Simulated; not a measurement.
System: SiC.

The calculation's input:

```
crystal:
  lattice:
    - [-0.06522, 2.174, 2.174]
    - [2.10878, 0.0, 2.10878]
    - [2.174, 2.174, -0.06522]
  atoms:
    - { symbol: Si, position: [0.0, 0.0, 0.0] }
    - { symbol: C, position: [0.75, 0.75, 0.75] }
basis:
  ecutwfc: 420
kpoints:
  mp_grid: { grid: [12, 12, 12] }
hamiltonian:
  xc: pbe
scf:
  occupations: { method: gaussian, width: 0.05 }
output:
  forces: true
  stress: true
  eigenvalues: true
  write_density: true
  write_potential: true
  elf: true
  volumetric_format: npy
```

Launched as:

```sh
dft run input.yaml --threads 1 --pin off --max-ram 2560MiB --backend cpu --events-out ev --progress --plain --runs-dir out
```

Below, planes, directions and counts refer to the conventional cell (a = 2.98 Å, b = 3.17 Å, c = 4.35 Å, α = 90.00°, β = 90.00°, γ = 90.00°).

Space group Imm2; changed on purpose from its base cell (strain -0.0600 x Voigt [0, 0, 0, 0, 1, 0], atoms carried along); not relaxed (largest force 0.5 eV/Å); computed pressure about 6 GPa in this cell.

Theory: DFT PBE, scalar-relativistic, plane waves, PAW.

What will maps of the valence pseudo-density and electron localisation function show?

Si–C (1.85 Å): the density is about 0.95 e/Å³ at the midpoint; the ELF peaks at about 0.95 between the atoms (localised, covalent bonding).

Metal or insulator at this level of theory?

It is gapped, with a Kohn–Sham gap of 1.0 eV at the computed k-points (the band edges may lie off the mesh, which would make the gap smaller).

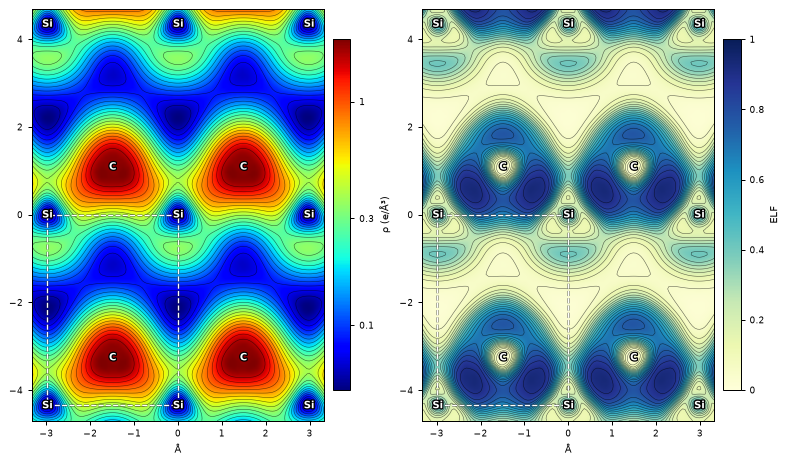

Computed valence pseudo-density and electron localisation function on the (010) plane of the conventional cell, in this order. 

Run time: the PBE single point behind this (2 atoms in its input) took 15 s (wall time) on one thread of Intel Xeon at 2.5 GHz (Skylake/Cascade Lake), with a peak memory of 0.38 GiB. The host was shared, so the time is rough. The program was a development build.
